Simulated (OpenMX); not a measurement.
## Cd: 7 runs along one coordinate

System: Cd (1 atom in the cell).
Method: Kohn-Sham DFT of a periodic cell, PBE, OpenMX 2013 PBE set, no spin polarisation (OpenMX 3.8.5).

The 7 runs differ only in the geometry, by an even scaling of the cell at fixed fractional positions. The structure derives from a Materials Project entry.

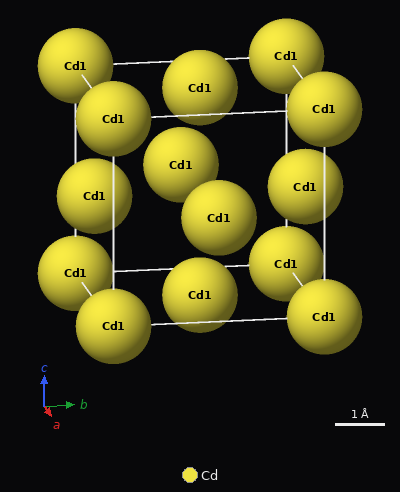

Figure 1. The structure of run 4 (spheres-only view of the cell 4 times as large as that of the calculation, set on its symmetry axes, seen slightly off an axis; atoms are numbered from 1 in the order of the input).

## Input of run 4
```
System.CurrrentDirectory             ./
System.Name                          Cd
DATA.PATH                            ./DFT_DATA13
level.of.stdout                      1
level.of.fileout                     1
Species.Number                       1
<Definition.of.Atomic.Species
  Cd  Cd7.0-s3p2d2           Cd_PBE13
Definition.of.Atomic.Species>

Atoms.Number                         1
Atoms.SpeciesAndCoordinates.Unit     FRAC
<Atoms.SpeciesAndCoordinates
    1  Cd    0.0000000000    0.0000000000    0.0000000000   6.000  6.000
Atoms.SpeciesAndCoordinates>

Atoms.UnitVectors.Unit               Ang
<Atoms.UnitVectors
     0.0000000000    2.2181497500    2.2181497500
     2.2181497500    0.0000000000    2.2181497500
     2.2181497500    2.2181497500    0.0000000000
Atoms.UnitVectors>

scf.XcType                           GGA-PBE
scf.SpinPolarization                 off
scf.ElectronicTemperature            580.226
scf.energycutoff                     260.0
scf.maxIter                          100
scf.EigenvalueSolver                 band
scf.Kgrid                            11 11 11
scf.Mixing.Type                      rmm-diisk
scf.Init.Mixing.Weight               0.05
scf.Min.Mixing.Weight                0.001
scf.Max.Mixing.Weight                0.3
scf.Mixing.History                   25
scf.Mixing.StartPulay                8
scf.criterion                        1.0e-8
scf.stress.tensor                    on
MD.Type                              nomd
```

Command:
```bash
openmx Cd.dat -nt 1 > Cd.std
```

Run 2 has the same physical settings and fractional positions; its lattice vectors (Å) are:
```
   0.000000    2.188171    2.188171
   2.188171    0.000000    2.188171
   2.188171    2.188171    0.000000
```

## Results, with one run withheld

| run | volume per atom (Å³) | free energy per atom, from the lowest run given (meV) |
| --- | --- | --- |
| 1 | 20.518 | 46.86 |
| 2 | 20.954 | ? |
| 3 | 21.391 | 17.27 |
| 4 | 21.827 | 8.33 |
| 5 | 22.264 | 2.80 |
| 6 | 22.701 | 0.26 |
| 7 | 23.137 | 0.00 |

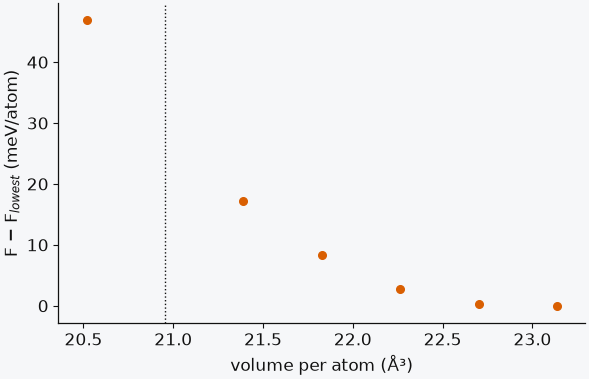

Figure 2. Free energy per atom of the runs given; the dotted line marks run 2.

What should run 2 give?

A cubic polynomial in V^(−2/3) (the Birch–Murnaghan form), fitted to the 6 runs given, misses them by at most 0.08 meV per atom. With x = V^(−2/3) − 0.12758 Å⁻², it reads F = 6.5851 + 3691.2 x + 5.1995e+05 x² + 4.625e+06 x³ (meV per atom). At run 2 it gives 29.88 meV per atom, and the run itself gives 29.83. The fit has its minimum at 22.945 Å³ per atom, where V d²F/dV² gives 44.6 GPa: the bulk modulus at this level, since symmetry fixes the shape and the positions.

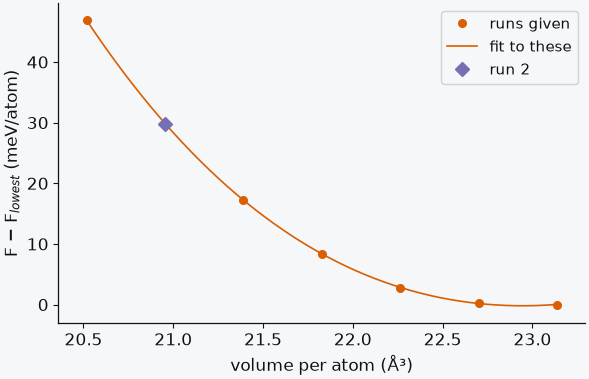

Figure 3. The fit and the withheld run.

## Some lines of the output (run 2)
```
[...]
  Cell_Volume =    141.406809523643 (Bohr^3)
        Total energy (Hartree) at MD = 1
   kloop=0
   kloop=1
   kloop=665
```

Notes: With a small basis of atomic orbitals these values can differ much from converged plane-wave results.

Run times: 7 timed runs behind this (PBE single point) needed 52 s to 1.8 min of wall time each (median 55 s), on one thread of Intel Xeon Platinum 8488C (Sapphire Rapids). The hosts were shared, so the times are rough.
